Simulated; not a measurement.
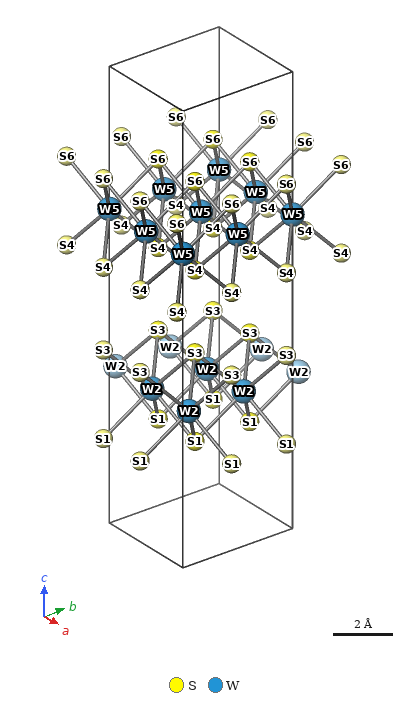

Fig. 1: The structure (ball-and-stick view of the 2 × 2 repeat of the cell, with the vacuum cut short, seen slightly off an axis; neighbours outside the cell are drawn fainter; atoms are numbered from 1 in the order of the input). An atom can appear more than once, as a periodic image.

**What a change does: single-point calculation on WS$_{2}$**

System: WS$_{2}$ (slab, 6 atoms in the cell).
Method of the first run: DFT PBE+D3(BJ), scalar-relativistic, plane waves, PAW, PAW set soft_1, no spin polarisation.

The structure derives from an entry of the Crystallography Open Database. Text and figures count atoms from 1; the logs count them from 0 in places.

Input, the first run:
```yaml
crystal:
  lattice:
    - [3.1595457497, 0.0, 0.0]
    - [-1.5797728749, 2.7362468836, 0.0]
    - [0.0, 0.0, 23.8042575719]
  atoms:
    - { symbol: S, position: [0.3333333333, 0.6666666667, 0.1890418126] }
    - { symbol: W, position: [0.6666666667, 0.3333333333, 0.2552511581] }
    - { symbol: S, position: [0.3333333333, 0.6666666667, 0.3214605103] }
    - { symbol: S, position: [0.3333333333, 0.6666666667, 0.4449678279] }
    - { symbol: W, position: [0.0, 1.0, 0.5111771733] }
    - { symbol: S, position: [0.3333333333, 0.6666666667, 0.5773865255] }
basis:
  ecutwfc: 420
kpoints:
  mp_grid: { grid: [9, 9, 1] }
hamiltonian:
  xc: pbe
  pseudopotentials: { kind: paw, paw: { folder: soft_1 } }
  dispersion: d3bj
scf:
  occupations: { method: gaussian, width: 0.05 }
output:
  forces: true
  eigenvalues: true
  write_density: true
  write_potential: true
  elf: true
  volumetric_format: npy
efield:
  axis: 3
  dipole_correction: true
  ramp_width: 0.04
```

Command:
```bash
dft run input.yaml --threads 1 --pin off --max-ram 3072MiB --backend cpu --events-out ev --progress --plain --runs-dir out
```

Hardware: 1 thread of Arm Neoverse V1, 24 GiB of memory available, shared host.

Output, shortened to warnings, some set-up lines, iterations and results (the first run):
```
WARN: The input density's exchange-correlation potential varies sharply where the density is thin. Do not read a vacuum level from v_tot or v_xc, or from such a field of the output density. On a cell that repeats whose density bears no net charge and no dipole along the vacuum's axis use v_es (v_loc + v_h of the components); under efield.dipole_correction with no amplitude use v_es + v_field, …
Basis set: ecut = 420 eV, 3979 PW (Γ), exchange–correlation on 48×48×320 points (8 copies of the dense FFT grid, shifted against one another)
Symmetry: 6 space group operations
k-points: 12 of 81 (time reversal used)
Initial density: superposition of atomic densities (neutral atoms: chi_scale 0, normalization atom)
[...]
SCF iter   1: F=—  HF=-24387.821016 eV  |F-HF|=—  |Δ(HF+E_count)|=         —  Δρ=3.39e-2  dr2=2.73e0  ethr=3.10e-3  p=-0.000 e·Å  D=-9.01e-8 V/Å  ΔV_dip=0.00 eV  …
SCF iter   2: F=—  HF=-24387.067088 eV  |F-HF|=—  |Δ(HF+E_count)|=   7.54e-1  Δρ=1.47e-2  dr2=5.18e-1  ethr=3.10e-3  p=0.001 e·Å  D=4.56e-4 V/Å  ΔV_dip=-0.01 eV  …
SCF iter   3: F=—  HF=-24387.143499 eV  |F-HF|=—  |Δ(HF+E_count)|=   7.64e-2  Δρ=1.25e-2  dr2=1.08e0  ethr=9.96e-4  p=-0.002 e·Å  D=-1.52e-3 V/Å  ΔV_dip=0.04 eV  …
SCF iter   4: F=—  HF=-24387.003639 eV  |F-HF|=—  |Δ(HF+E_count)|=   1.40e-1  Δρ=6.03e-3  dr2=2.11e-1  ethr=9.96e-4  p=0.002 e·Å  D=1.57e-3 V/Å  ΔV_dip=-0.04 eV  …
SCF iter   5: F=—  HF=-24387.017423 eV  |F-HF|=—  |Δ(HF+E_count)|=   1.38e-2  Δρ=4.85e-3  dr2=3.44e-1  ethr=4.06e-4  p=-0.003 e·Å  D=-2.37e-3 V/Å  ΔV_dip=0.06 eV  …
[... 5 lines ...]
SCF iter  11: F=—  HF=-24386.983272 eV  |F-HF|=—  |Δ(HF+E_count)|=   1.47e-6  Δρ=2.66e-5  dr2=9.15e-7  ethr=2.72e-8  p=0.000 e·Å  D=1.85e-5 V/Å  ΔV_dip=-0.00 eV  …
SCF iter  12: F=—  HF=-24386.983273 eV  |F-HF|=—  |Δ(HF+E_count)|=   1.64e-7  Δρ=1.05e-5  dr2=2.91e-7  ethr=1.76e-9  p=-0.000 e·Å  D=-2.38e-5 V/Å  ΔV_dip=0.00 eV  …
SCF iter  13: F=—  HF=-24386.983273 eV  |F-HF|=—  |Δ(HF+E_count)|=   4.46e-8  Δρ=5.09e-6  dr2=2.47e-7  ethr=1.92e-10  p=-0.000 e·Å  D=-1.61e-6 V/Å  ΔV_dip=0.00 eV  …
SCF iter  14: F=-24386.983273 eV  HF=-24386.983273 eV  |F-HF|=1.88e-9  |Δ(HF+E_count)|=   2.31e-8  Δρ=1.94e-6  dr2=5.71e-9  ethr=1.92e-10  p=-0.000 e·Å  D=-1.48e-6 V/Å  …
SCF 1 converged in 14 iterations: F = -24386.983273 eV  dr2 = 5.71e-9
WARN: The input density's exchange-correlation potential varies sharply where the density is thin. Do not read a vacuum level from v_tot or v_xc, or from such a field of the output density. On a cell that repeats whose density bears no net charge and no dipole along the vacuum's axis use v_es …
SCF converged after 14 iterations
Free energy (F): -24386.983273 eV
Harris-Foulkes:  -24386.983273 eV  (|F-HF|=1.88e-9)
Internal energy: -24386.983273 eV  (E = F + TS)
E sigma→0 (E₀):  -24386.983273 eV
Fermi energy:    4.204381 eV
Dipole field:    D = 0.000004 V/Å  (p = 0.000004 e·Å, saw-weighted, corrected)
Work function:   Φ+ = 4.4719 eV   Φ− = 4.4720 eV
[...]
```

The input of the second run differs as follows (lines with − go, lines with + come):
```diff
-basis:
-  ecutwfc: 420
-  mp_grid: { grid: [9, 9, 1] }
+  mp_grid: { grid: [9, 9, 1], shift: [0.5, 0.5, 0.0] }
+  mixing: { algorithm: broyden, beta: 0.5 }
-  write_density: true
-  write_potential: true
-  elf: true
-  volumetric_format: npy
```

What does this change do to the results?

The free energy of the second run is 0.08 meV per atom lower, the joint effect of these numerical settings. The gap on the mesh goes from 1.24 to 1.20 eV. The SCF takes 12 iterations against 14. The irreducible k-points go from 12 to 25. On the same kind of shared host the second run took about 1.6 times as long.

Output, shortened to warnings, some set-up lines, iterations and results (the second run):
```
Warning: crystal.symmetry: narrowed to the stabiliser of the k-point mesh — unitary ops 6 → 2; excluded 4 operations that carry a point of the 9×9×1 mesh (shift [0.5, 0.5, 0]) off the mesh (the run samples exactly the mesh kpoints.mp_grid names, as under crystal.symmetry.detect: false, and its converged state has the mesh's symmetry, not the crystal's; ε∞, the Born charges and the force constants …
Basis set: ecut = 420 eV, 3979 PW (Γ), exchange–correlation on 48×48×320 points (8 copies of the dense FFT grid, shifted against one another)
Symmetry: 2 space group operations
k-points: 25 of 81 (time reversal used)
Initial density: superposition of atomic densities (neutral atoms: chi_scale 0, normalization atom)
[...]
SCF iter   1: F=—  HF=-24387.821257 eV  |F-HF|=—  |Δ(HF+E_count)|=         —  Δρ=3.39e-2  dr2=2.73e0  ethr=3.10e-3  p=-0.000 e·Å  D=-9.01e-8 V/Å  ΔV_dip=0.00 eV  …
SCF iter   2: F=—  HF=-24387.067415 eV  |F-HF|=—  |Δ(HF+E_count)|=   7.54e-1  Δρ=1.47e-2  dr2=5.16e-1  ethr=3.10e-3  p=0.000 e·Å  D=5.76e-5 V/Å  ΔV_dip=-0.00 eV  …
SCF iter   3: F=—  HF=-24387.113127 eV  |F-HF|=—  |Δ(HF+E_count)|=   4.57e-2  Δρ=1.17e-2  dr2=8.91e-1  ethr=9.93e-4  p=-0.000 e·Å  D=-1.86e-4 V/Å  ΔV_dip=0.00 eV  …
SCF iter   4: F=—  HF=-24387.003188 eV  |F-HF|=—  |Δ(HF+E_count)|=   1.10e-1  Δρ=5.40e-3  dr2=2.11e-1  ethr=9.93e-4  p=0.000 e·Å  D=2.36e-4 V/Å  ΔV_dip=-0.01 eV  …
SCF iter   5: F=—  HF=-24387.000730 eV  |F-HF|=—  |Δ(HF+E_count)|=   2.46e-3  Δρ=4.21e-3  dr2=1.72e-1  ethr=4.05e-4  p=-0.000 e·Å  D=-2.32e-4 V/Å  ΔV_dip=0.01 eV  …
SCF iter   6: F=—  HF=-24386.984291 eV  |F-HF|=—  |Δ(HF+E_count)|=   1.64e-2  Δρ=4.63e-4  dr2=3.64e-4  ethr=3.31e-4  p=0.000 e·Å  D=1.64e-4 V/Å  ΔV_dip=-0.00 eV  …
SCF iter   7: F=—  HF=-24386.983866 eV  |F-HF|=—  |Δ(HF+E_count)|=   4.25e-4  Δρ=1.86e-4  dr2=2.02e-4  ethr=7.00e-7  p=-0.001 e·Å  D=-9.12e-4 V/Å  ΔV_dip=0.02 eV  …
SCF iter   8: F=—  HF=-24386.983888 eV  |F-HF|=—  |Δ(HF+E_count)|=   2.28e-5  Δρ=1.56e-4  dr2=3.32e-4  ethr=3.89e-7  p=0.002 e·Å  D=1.58e-3 V/Å  ΔV_dip=-0.04 eV  …
SCF iter   9: F=—  HF=-24386.983842 eV  |F-HF|=—  |Δ(HF+E_count)|=   4.63e-5  Δρ=4.19e-5  dr2=3.33e-6  ethr=3.89e-7  p=-0.000 e·Å  D=-3.79e-5 V/Å  ΔV_dip=0.00 eV  …
SCF iter  10: F=—  HF=-24386.983753 eV  |F-HF|=—  |Δ(HF+E_count)|=   8.91e-5  Δρ=1.76e-5  dr2=1.51e-6  ethr=6.41e-9  p=0.000 e·Å  D=1.00e-5 V/Å  ΔV_dip=-0.00 eV  …
SCF iter  11: F=—  HF=-24386.983753 eV  |F-HF|=—  |Δ(HF+E_count)|=   1.55e-7  Δρ=1.09e-5  dr2=1.92e-7  ethr=2.91e-9  p=-0.000 e·Å  D=-2.59e-6 V/Å  ΔV_dip=0.00 eV  …
SCF iter  12: F=-24386.983753 eV  HF=-24386.983753 eV  |F-HF|=1.54e-9  |Δ(HF+E_count)|=   4.48e-8  Δρ=2.82e-6  dr2=1.02e-8  ethr=1.92e-10  p=-0.000 e·Å  D=-1.48e-7 V/Å  …
SCF 1 converged in 12 iterations: F = -24386.983753 eV  dr2 = 1.02e-8
SCF converged after 12 iterations
Stability not checked: this state was not tested for a lower state beside it, because the mixer in use, unlike msr1, does not test its closes by its own steps (another_mixer; see scf.mixing.algorithm and scf.lower_state_search)
Free energy (F): -24386.983753 eV
Harris-Foulkes:  -24386.983753 eV  (|F-HF|=1.54e-9)
Internal energy: -24386.983753 eV  (E = F + TS)
E sigma→0 (E₀):  -24386.983753 eV
Fermi energy:    4.132980 eV
Dipole field:    D = 0.000009 V/Å  (p = 0.000010 e·Å, saw-weighted, corrected)
Work function:   Φ+ = 4.5430 eV   Φ− = 4.5432 eV
Levels:          The Fermi level and band energies are counted from a zero that moves with the ramp; work functions are not
--- Per-component energies (eV) ---
  E_band       = -794.547866
  E_kinetic    = 1269.816105
  E_local      = -34033.004261  (includes V_loc(G=0)·N_el)
  E_nonlocal   = 87.964931
  E_hartree    = 16519.396882
  E_xc         = -892.394440
  E_vxc        = -795.529766  (∫ρ·V_xc dr)
  E_paw        = -19589.461423  (= ΣΔE_a)
  E_vpaw       = -362.583121  (= ΣTr[D̂ρ^β])
  E_aug_tail   = 0.000309  (compensation charges beyond the density's cutoff)
  E_efield     = 0.000000  (sawtooth field / dipole correction)
  E_vefield    = 0.000000  (∫n·V_field dr)
  E_ewald      = 12252.911094
  E_disp       = -2.212951  (pairwise vdW)
  E_smearing   = -0.000000  (= −TS)
  E_closure    = 0.000000  (closes the sum)
  Σ components = -24386.983753   (vs F -24386.983753, Δ=0.00e0)
--- Forces (eV/Å), atoms counted from 1 ---
  atom   1  S     -0.00014408     0.00008318    -0.00151380
  atom   2  W      0.00030920    -0.00017852    -0.03483730
  atom   3  S     -0.00015657     0.00009040    -0.60449172
  atom   4  S      0.00015626    -0.00009022     0.60448972
  atom   5  W     -0.00030910     0.00017846     0.03482803
  atom   6  S      0.00014412    -0.00008321     0.00151655
  max |Σ_I F_I| component: 8.52e-6 eV/Å
```

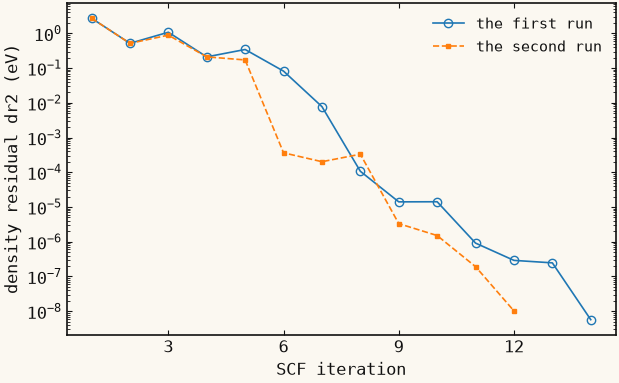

Fig. 2: Convergence of the two runs: density residual dr2 against the SCF iteration. The first run takes 14 iterations in all, and the second run takes 12.

The two runs side by side:

```tsv
quantity	the first run	the second run
outcome	converged	converged
free energy per atom (eV)	−4064.4972	−4064.4973
gap on the mesh (eV)	1.24	1.20
work function (eV)	4.47	–
largest force (eV/Å)	0.604	0.604
SCF iterations	14	12
irreducible k-points	12	25
plane waves at Γ	3979	3979
wall time (shared host)	14 s	23 s
```

For both runs: Spin–orbit coupling is left out, which matters for W. For the first run: Warnings: the exchange-correlation potential is rough where the density is thin. For the second run: Warnings: the k-point mesh lowers the symmetry that the run can use.
